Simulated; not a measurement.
## Mg₃Si₄H₂O₁₂: geometry relaxation (part 1 of 2)

- system: Mg₃Si₄H₂O₁₂ (21 atoms in the cell)
- method: DFT PBE+D3(BJ), scalar-relativistic, plane waves, PAW, no spin polarisation

The structure derives from an entry of the Crystallography Open Database.

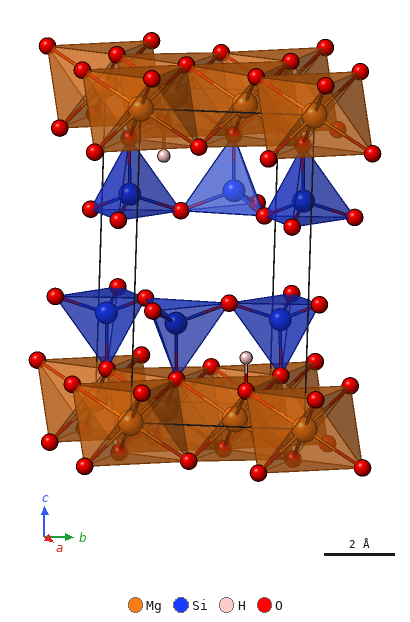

**Figure 1.** The starting structure (polyhedral view of the cell of the calculation, seen slightly off an axis; polyhedra are completed across the faces of the cell).

## Summary

```json
{"quantity": "outcome", "value": "converged"}
{"quantity": "space group (tolerance 0.01 Å)", "value": "P-1 (2)"}
{"quantity": "electrons treated", "value": "120"}
{"quantity": "free energy", "value": "−15183.2466 eV"}
{"quantity": "Fermi energy", "value": "6.289 eV"}
{"quantity": "gap on the k-point mesh", "value": "5.35 eV"}
{"quantity": "pressure", "value": "−0.01 GPa"}
{"quantity": "final volume", "value": "227.99 Å³"}
{"quantity": "largest force (length of the vector) at the end", "value": "0.004 eV/Å"}
{"quantity": "final cell", "value": "a = 5.304 Å, b = 5.303 Å, c = 9.480 Å, α = 84.76°, β = 80.45°, γ = 60.11°"}
{"quantity": "hardware", "value": "8 threads of Arm Neoverse V2, 24 GiB of memory available, shared host"}
{"quantity": "wall time", "value": "49 s (CPU time 6.3 min)"}
{"quantity": "peak memory", "value": "1.7 GiB"}
```

## The input
```yaml
crystal:
  lattice:
    - [5.3024146474, -0.00092879, 0.0256300783]
    - [2.6431806895, 4.5970100131, 0.0116257646]
    - [1.4763070518, 0.0757744801, 9.3577952203]
  atoms:
    - { symbol: Mg, position: [0.0, 0.0, 0.0] }
    - { symbol: Mg, position: [0.3328856485, 0.3336330453, 0.9998395072] }
    - { symbol: Mg, position: [0.6671143515, 0.6663669547, 0.0001604928] }
    - { symbol: Si, position: [0.2520653137, 0.9948960401, 0.2921832825] }
    - { symbol: Si, position: [0.7479346863, 0.0051039599, 0.7078167175] }
    - { symbol: Si, position: [0.5847975486, 0.3281031917, 0.292265067] }
    - { symbol: Si, position: [0.4152024514, 0.6718968083, 0.707734933] }
    - { symbol: H, position: [0.9397971285, 0.6649488764, 0.2161438002] }
    - { symbol: H, position: [0.0602028715, 0.3350511236, 0.7838561998] }
    - { symbol: O, position: [0.6329554265, 0.3310623936, 0.1176832132] }
    - { symbol: O, position: [0.3670445735, 0.6689376064, 0.8823167868] }
    - { symbol: O, position: [0.968855001, 0.6649562931, 0.1127462432] }
    - { symbol: O, position: [0.031144999, 0.3350437069, 0.8872537568] }
    - { symbol: O, position: [0.3013345381, 0.9977569507, 0.1176398615] }
    - { symbol: O, position: [0.6986654619, 0.0022430493, 0.8823601385] }
    - { symbol: O, position: [0.9021147003, 0.127485672, 0.3507469066] }
    - { symbol: O, position: [0.0978852997, 0.872514328, 0.6492530934] }
    - { symbol: O, position: [0.3691026216, 0.1929049394, 0.3526990265] }
    - { symbol: O, position: [0.6308973784, 0.8070950606, 0.6473009735] }
    - { symbol: O, position: [0.4349670479, 0.6605614672, 0.3512260737] }
    - { symbol: O, position: [0.5650329521, 0.3394385328, 0.6487739263] }
basis:
  ecutwfc: 420
kpoints:
  mp_grid: { grid: [6, 6, 4] }
hamiltonian:
  xc: pbe
  dispersion: d3bj
scf:
  occupations: { method: gaussian, width: 0.02 }
output:
  forces: true
  stress: true
  eigenvalues: true
  write_density: true
  write_potential: true
  elf: true
  volumetric_format: npy
relax:
  adjacent_minimum: "off"
  f_tol: 0.005
  max_steps: 80
  cell: { stress_tol: 0.05 }
```

Run as:
```bash
dft run input.yaml --threads 8 --pin off --max-ram 22528MiB --backend cpu --events-out ev --progress --plain --runs-dir out
```

## Output
```
Engine: dft, aarch64-unknown-linux-gnu
Pseudopotentials: kind: paw
Pseudopotential: Mg, paw, valence charge 10, recommended cutoff 420 eV (normal), Mg.paw
Pseudopotential: Si, paw, valence charge 4, recommended cutoff 420 eV (normal), Si.paw
Pseudopotential: H, paw, valence charge 1, recommended cutoff 420 eV (normal), H.paw
Pseudopotential: O, paw, valence charge 6, recommended cutoff 420 eV (normal), O.paw
Functional definition: PBE
  parameter kappa = 0.804
  parameter beta = 0.06672455060314922
  exchange = pbe_x(kappa = kappa, mu = beta*pi^2/3)
  correlation = pbe_c(beta = beta)
Crystal: 21 atoms, lattice volume = 227.948 Å³
Basis set: ecut = 420 eV, 4453 PW (Γ), exchange–correlation on 72×72×128 points (8 copies of the dense FFT grid, shifted against one another)
Bands: 81, of which v1, the nominal top of the filled ones, is band 60 counted from 1 (59 counted from 0)
Symmetry: 2 space group operations
Space group: P-1 (ITA 2), of the structure as read, at distance tolerance 6.1e-5 Å
k-points: 76 of 144
Non-local potential: Mg, projectors of the file, l = 0: 3, l = 1: 2, l = 2: 1
Non-local potential: Si, projectors of the file, l = 0: 2, l = 1: 2, l = 2: 2
Non-local potential: H, projectors of the file, l = 0: 2, l = 1: 1
Non-local potential: O, projectors of the file, l = 0: 2, l = 1: 2, l = 2: 1
PAW form: soft (Blöchl's): semilocal exchange-correlation on the pseudo side does not see the compensation charge
PAW one-centre angular grid: Mg, 110 points (default); XC on 64 Gauss nodes
PAW one-centre angular grid: Si, 110 points (default); XC on 64 Gauss nodes
PAW one-centre angular grid: H, 110 points (default); XC on 64 Gauss nodes
PAW one-centre angular grid: O, 110 points (default); XC on 64 Gauss nodes
Initial density: superposition of atomic densities (neutral atoms: chi_scale 0, normalization atom), corrected by the library's trained network
Initial wavefunctions: pseudopotential atomic-orbital guess
Functional: x = pbe(κ = 0.804, μ = 0.2195149727645171), c = pbe(β = 0.06672455060314922)
SCF iter   1: F=—  HF=-15183.254373 eV  |F-HF|=—  |Δ(HF+E_count)|=         —  Δρ=2.95e-3  dr2=4.26e-2  ethr=1.77e-3  ⟨swp⟩=6.0  Hψ=26993  notcnv=0  defer=354
preconditioner: auto → Resta (q_TF=auto, 2.452 Å⁻¹)  ε∞=3.1  [insulator: Δε(μ)=5.321 eV  Ē_g=16.751 eV  σ=0.020 eV  W_gap=1.00  n_scr=56 (ndim 8)  ℏωp=24.1 eV  f_vac=0.101  D(μ)=0.00/eV (n_scr^D=0)  ε∞_Penn≈3.1]
SCF iter   2: F=—  HF=-15183.246345 eV  |F-HF|=—  |Δ(HF+E_count)|=   8.03e-3  Δρ=1.24e-3  dr2=6.01e-3  ethr=3.55e-5  ⟨swp⟩=2.9  Hψ=10765  notcnv=0  defer=1275
SCF iter   3: F=—  HF=-15183.245316 eV  |F-HF|=—  |Δ(HF+E_count)|=   1.03e-3  Δρ=4.29e-4  dr2=1.51e-3  ethr=5.00e-6  ⟨swp⟩=2.0  Hψ=7771  notcnv=0  defer=1275
SCF iter   4: F=—  HF=-15183.245075 eV  |F-HF|=—  |Δ(HF+E_count)|=   2.41e-4  Δρ=1.98e-4  dr2=9.11e-5  ethr=1.26e-6  ⟨swp⟩=2.0  Hψ=8219  notcnv=0  defer=1275
SCF iter   5: F=—  HF=-15183.245936 eV  |F-HF|=—  |Δ(HF+E_count)|=   8.61e-4  Δρ=8.49e-5  dr2=1.36e-5  ethr=7.59e-8  ⟨swp⟩=2.0  Hψ=8260  notcnv=0  defer=1275
SCF iter   6: F=—  HF=-15183.245938 eV  |F-HF|=—  |Δ(HF+E_count)|=   2.79e-6  Δρ=2.87e-5  dr2=1.47e-6  ethr=1.13e-8  ⟨swp⟩=2.0  Hψ=8184  notcnv=0  defer=1275
SCF iter   7: F=—  HF=-15183.245938 eV  |F-HF|=—  |Δ(HF+E_count)|=   3.17e-9  Δρ=1.02e-5  dr2=1.84e-7  ethr=1.22e-9  ⟨swp⟩=2.0  Hψ=8071  notcnv=0  defer=1275
SCF iter   8: F=-15183.245938 eV  HF=-15183.245938 eV  |F-HF|=1.54e-8  |Δ(HF+E_count)|=   8.10e-8  Δρ=4.27e-6  dr2=3.56e-8  ethr=8.33e-11  ⟨swp⟩=17.7  Hψ=53495  notcnv=0
SCF 1 converged in 8 iterations: F = -15183.245938 eV  dr2 = 3.56e-8
  greatest PAW one-centre occupation: 1.000 electrons in one spin orbital (limit 2), on the Mg atom at site 2 (counted from 0), in its partial waves of l = 0
relax step   1: F+E_penalty+E_count = -15183.24593839 eV  Δ(F+E_penalty+E_count) = +0.000e0 eV  max|allowed force component| = 4.184e-3 eV/Å  Δτ_max = 0.0000 Å  P = +0.028 GPa  Ω = 227.948 Å³  (8 SCF iters, dr2 threshold 1.00e-7 eV, accepted)
Crystal: 21 atoms, lattice volume = 227.971 Å³
Basis set: ecut = 420 eV, 4455 PW (Γ), exchange–correlation on 72×72×128 points (8 copies of the dense FFT grid, shifted against one another)
Initial density: handed on by an earlier stage of this run
Initial wavefunctions: those handed on with the density
iter 1 solved again at ethr=4.22e-7 eV; its pass at ethr=3.10e-3 eV (dr2=5.06e-4 eV) is discarded
SCF iter   1: F=—  HF=-15183.245109 eV  |F-HF|=—  |Δ(HF+E_count)|=         —  Δρ=6.81e-4  dr2=4.77e-4  ethr=4.22e-7  ⟨swp⟩=3.0  Hψ=26096  notcnv=0
preconditioner: auto → Resta (q_TF=auto, 2.452 Å⁻¹)  ε∞=3.1  [insulator: Δε(μ)=5.350 eV  Ē_g=16.737 eV  σ=0.020 eV  W_gap=1.00  n_scr=56 (ndim 8)  ℏωp=24.1 eV  f_vac=0.102  D(μ)=0.00/eV (n_scr^D=0)  ε∞_Penn≈3.1]
SCF iter   2: F=—  HF=-15183.245077 eV  |F-HF|=—  |Δ(HF+E_count)|=   3.13e-5  Δρ=3.74e-4  dr2=1.43e-4  ethr=3.98e-7  ⟨swp⟩=1.0  Hψ=6157  notcnv=0
SCF iter   3: F=—  HF=-15183.245075 eV  |F-HF|=—  |Δ(HF+E_count)|=   2.10e-6  Δρ=2.67e-5  dr2=9.81e-7  ethr=1.19e-7  ⟨swp⟩=2.1  Hψ=8573  notcnv=0
SCF iter   4: F=—  HF=-15183.245948 eV  |F-HF|=—  |Δ(HF+E_count)|=   8.73e-4  Δρ=1.61e-5  dr2=3.83e-7  ethr=8.18e-10  ⟨swp⟩=2.6  Hψ=11754  notcnv=0
SCF iter   5: F=—  HF=-15183.245948 eV  |F-HF|=—  |Δ(HF+E_count)|=   1.53e-8  Δρ=5.30e-6  dr2=3.36e-8  ethr=3.19e-10  ⟨swp⟩=2.0  Hψ=9583  notcnv=0
SCF iter   6: F=-15183.245948 eV  HF=-15183.245948 eV  |F-HF|=9.88e-10  |Δ(HF+E_count)|=   3.52e-8  Δρ=1.62e-6  dr2=3.77e-9  ethr=1.17e-11  ⟨swp⟩=10.8  Hψ=37947  notcnv=0
SCF 2 converged in 6 iterations: F = -15183.245948 eV  dr2 = 3.77e-9
relax step   2: F+E_penalty+E_count = -15183.24594804 eV  Δ(F+E_penalty+E_count) = -9.646e-6 eV  max|allowed force component| = 3.634e-3 eV/Å  Δτ_max = 0.0052 Å  P = +0.014 GPa  Ω = 227.971 Å³  energy of the carried Pulay correction = -9.342e-5 eV  (6 SCF iters, dr2 threshold 1.41e-8 eV, accepted)
Crystal: 21 atoms, lattice volume = 227.988 Å³
Basis set: ecut = 420 eV, 4457 PW (Γ), exchange–correlation on 72×72×128 points (8 copies of the dense FFT grid, shifted against one another)
iter 1 solved again at ethr=3.33e-6 eV; its pass at ethr=3.10e-3 eV (dr2=4.00e-3 eV) is discarded
SCF iter   1: F=—  HF=-15183.245324 eV  |F-HF|=—  |Δ(HF+E_count)|=         —  Δρ=1.91e-3  dr2=3.78e-3  ethr=3.33e-6  ⟨swp⟩=3.0  Hψ=27415  notcnv=0
preconditioner: auto → Resta (q_TF=auto, 2.452 Å⁻¹)  ε∞=3.1  [insulator: Δε(μ)=5.350 eV  Ē_g=16.736 eV  σ=0.020 eV  W_gap=1.00  n_scr=56 (ndim 8)  ℏωp=24.1 eV  f_vac=0.102  D(μ)=0.00/eV (n_scr^D=0)  ε∞_Penn≈3.1]
SCF iter   2: F=—  HF=-15183.245067 eV  |F-HF|=—  |Δ(HF+E_count)|=   2.57e-4  Δρ=1.05e-3  dr2=1.12e-3  ethr=3.15e-6  ⟨swp⟩=1.0  Hψ=6156  notcnv=0
SCF iter   3: F=—  HF=-15183.245060 eV  |F-HF|=—  |Δ(HF+E_count)|=   7.39e-6  Δρ=7.63e-5  dr2=9.59e-6  ethr=9.32e-7  ⟨swp⟩=2.0  Hψ=8443  notcnv=0
SCF iter   4: F=—  HF=-15183.245999 eV  |F-HF|=—  |Δ(HF+E_count)|=   9.40e-4  Δρ=4.35e-5  dr2=2.98e-6  ethr=7.99e-9  ⟨swp⟩=2.0  Hψ=9804  notcnv=0
SCF iter   5: F=—  HF=-15183.245999 eV  |F-HF|=—  |Δ(HF+E_count)|=   6.74e-9  Δρ=1.45e-5  dr2=3.01e-7  ethr=2.48e-9  ⟨swp⟩=2.0  Hψ=9618  notcnv=0
SCF iter   6: F=—  HF=-15183.245999 eV  |F-HF|=—  |Δ(HF+E_count)|=   2.92e-7  Δρ=2.84e-6  dr2=1.49e-8  ethr=2.51e-10  ⟨swp⟩=2.0  Hψ=8717  notcnv=0
SCF iter   7: F=—  HF=-15183.245999 eV  |F-HF|=—  |Δ(HF+E_count)|=   1.66e-8  Δρ=1.31e-6  dr2=2.75e-9  ethr=1.24e-11  ⟨swp⟩=2.0  Hψ=9662  notcnv=0
SCF iter   8: F=—  HF=-15183.245999 eV  |F-HF|=—  |Δ(HF+E_count)|=  7.55e-10  Δρ=4.17e-7  dr2=2.73e-10  ethr=2.29e-12  ⟨swp⟩=2.0  Hψ=9464  notcnv=0
SCF iter   9: F=-15183.245999 eV  HF=-15183.245999 eV  |F-HF|=7.28e-12  |Δ(HF+E_count)|=  2.67e-10  Δρ=1.40e-7  dr2=3.55e-11  ethr=1.00e-12  ⟨swp⟩=7.8  Hψ=29709  notcnv=0
SCF 3 converged in 9 iterations: F = -15183.245999 eV  dr2 = 3.55e-11
relax step   3: F+E_penalty+E_count = -15183.24599944 eV  Δ(F+E_penalty+E_count) = -5.141e-5 eV  max|allowed force component| = 3.501e-3 eV/Å  Δτ_max = 0.0146 Å  P = -0.015 GPa  Ω = 227.988 Å³  energy of the carried Pulay correction = -1.657e-4 eV  (9 SCF iters, accepted)
Initial wavefunctions: pseudopotential atomic-orbital guess (no wavefunctions were taken with the density)
iter 1 solved again at ethr=4.06e-7 eV; its pass at ethr=3.10e-3 eV (dr2=4.87e-4 eV) is discarded
SCF iter   1: F=—  HF=-15183.245542 eV  |F-HF|=—  |Δ(HF+E_count)|=         —  Δρ=4.77e-5  dr2=3.05e-7  ethr=4.06e-7  ⟨swp⟩=4.9  Hψ=46499  notcnv=0
eigensolver tolerance schedule: the retry pair's looser diagonalisation over-reported the residual by 1594.97 of it (diagonalisation noise at 0.26 of the residual, at the tolerance the schedule requests for it); recorded, not acted on — ethr = c·dr2/N_el stays at c = 1.0e-1
preconditioner: auto → Resta (q_TF=auto, 2.452 Å⁻¹)  ε∞=3.1  [insulator: Δε(μ)=5.349 eV  Ē_g=16.736 eV  σ=0.020 eV  W_gap=1.00  n_scr=56 (ndim 8)  ℏωp=24.1 eV  f_vac=0.102  D(μ)=0.00/eV (n_scr^D=0)  ε∞_Penn≈3.1]
SCF iter   2: F=—  HF=-15183.246557 eV  |F-HF|=—  |Δ(HF+E_count)|=   1.01e-3  Δρ=2.42e-5  dr2=7.84e-8  ethr=2.54e-10  ⟨swp⟩=3.0  Hψ=13669  notcnv=0
SCF iter   3: F=—  HF=-15183.246583 eV  |F-HF|=—  |Δ(HF+E_count)|=   2.51e-5  Δρ=3.76e-6  dr2=6.56e-9  ethr=6.53e-11  ⟨swp⟩=2.0  Hψ=9796  notcnv=0
SCF iter   4: F=—  HF=-15183.246583 eV  |F-HF|=—  |Δ(HF+E_count)|=   4.19e-7  Δρ=8.80e-7  dr2=6.13e-10  ethr=5.47e-12  ⟨swp⟩=2.0  Hψ=9677  notcnv=0
SCF iter   5: F=-15183.246583 eV  HF=-15183.246583 eV  |F-HF|=2.11e-10  |Δ(HF+E_count)|=   1.23e-9  Δρ=4.56e-7  dr2=1.46e-10  ethr=1.00e-12  ⟨swp⟩=8.7  Hψ=31758  notcnv=0
SCF 4 converged in 5 iterations: F = -15183.246583 eV  dr2 = 1.46e-10
relax step   4: F+E_penalty+E_count = -15183.24658294 eV  Δ(F+E_penalty+E_count) = -5.835e-4 eV  max|allowed force component| = 3.496e-3 eV/Å  Δτ_max = 0.0000 Å  P = -0.013 GPa  Ω = 227.988 Å³  stress off target by 3.37e-2 GPa  SCF on the basis re-selected at this cell (its energy is not comparable with the rows above)  (5 SCF iters)
```

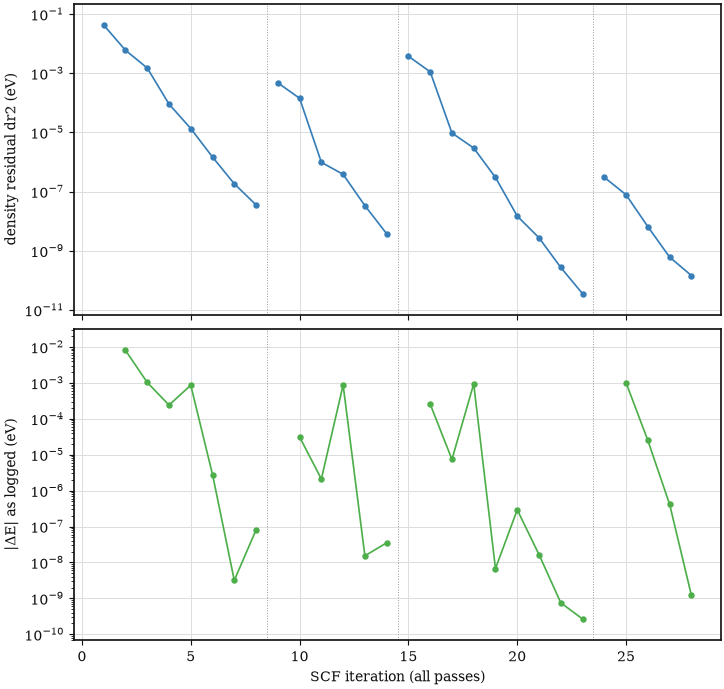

**Figure 2.** Convergence of the self-consistent field: density residual dr2 and size of the energy change against the SCF iteration. The dotted lines part the SCF passes of the relaxation: geometry steps, rejected trials and re-solves on a re-selected basis. The passes take 8, 6, 9 and 5 iterations.

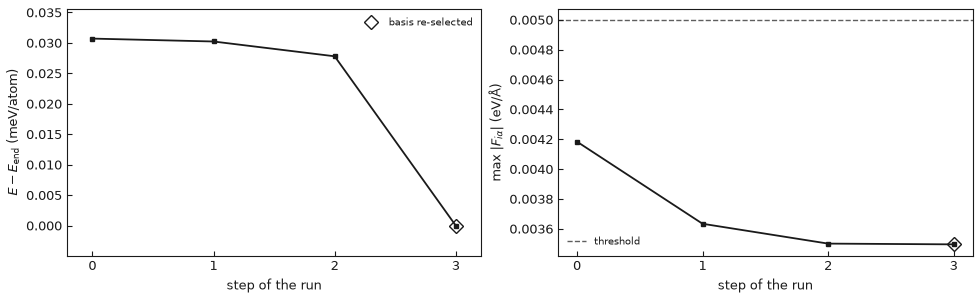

**Figure 3.** Progress of the relaxation, step by step (the first geometry is step 0 here and step 1 in the log).

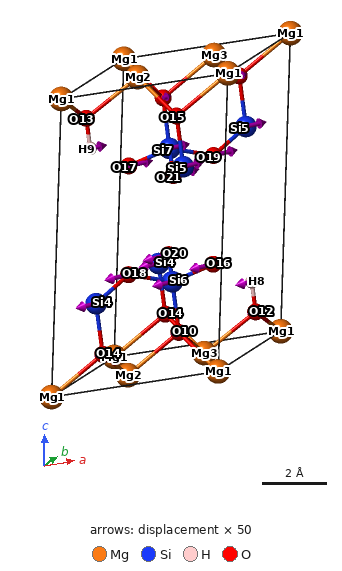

**Figure 4.** The starting structure with the displacements (without the part carried along by the change of the cell) as pink arrows, magnified 50 times (ball-and-stick view of the cell of the calculation, seen slightly off an axis). The largest moves relative to the cell, 0.020 Å, are those of O20 and O21. Largest moves by element: O 0.020 Å, Si 0.016 Å, H 0.012 Å. Mg stays in place. The drawn cell changes at constant volume: a 5.302 → 5.304 Å (0.0 %), b stays at 5.303 Å, c 9.474 → 9.480 Å (+0.1 %), α 85.0° → 84.8°, β 80.8° → 80.5°. The space group stays P-1 (No. 2). The energy falls by next to nothing (0.0 meV per atom) in 2 geometry steps. Largest force component: 0.0042 eV/Å at the start, 0.0035 eV/Å at the end. Pressure: 0.03 GPa at the start and −0.01 GPa at the end. A last SCF at the same geometry on a re-selected plane-wave basis shifts the energy by next to nothing (0.0 meV per atom). (Atoms are counted from 1 in the order of the input.)

```
basis re-selected at this cell: Δ(F+E_penalty+E_count) = -5.835e-4 eV, ΔP = +0.002 GPa vs the last step (what re-selecting the basis moved, of the pressure what is left beyond the Pulay correction that the steps carried, after the strain that the cell walked since its last selection, with what the two solves' SCF thresholds leave and, on support functions, any second-order correction that the steps lacked; it is no measure of the basis error at this ecutwfc). This SCF's stress stands 3.37e-2 GPa from its target on what of the cell is left free (relax.cell.stress_tol is 5.00e-2 GPa) and its largest allowed force component is 3.50e-3 eV/Å (relax.f_tol is 5.00e-3 eV/Å): within both
SCF converged after 5 iterations
Free energy (F): -15183.246583 eV
Harris-Foulkes:  -15183.246583 eV  (|F-HF|=2.11e-10)
Internal energy: -15183.246583 eV  (E = F + TS)
E sigma→0 (E₀):  -15183.246583 eV
Fermi energy:    6.288829 eV
--- Per-component energies (eV) ---
  E_band       = -1300.582819
  E_kinetic    = 2579.229924
  E_local      = -12744.916257  (includes V_loc(G=0)·N_el)
  E_nonlocal   = 960.141594
  E_hartree    = 4953.363675
  E_xc         = -1224.141507
  E_vxc        = -1469.787995  (∫ρ·V_xc dr)
  E_paw        = -4834.753311  (= ΣΔE_a)
  E_vpaw       = -532.006076  (= ΣTr[D̂ρ^β])
  E_aug_tail   = 0.028145  (compensation charges beyond the density's cutoff)
  E_ewald      = -4868.746172
  E_disp       = -3.452675  (pairwise vdW)
  E_smearing   = -0.000000  (= −TS)
  E_closure    = -0.000000  (closes the sum)
  Σ components = -15183.246583   (vs F -15183.246583, Δ=0.00e0)
```
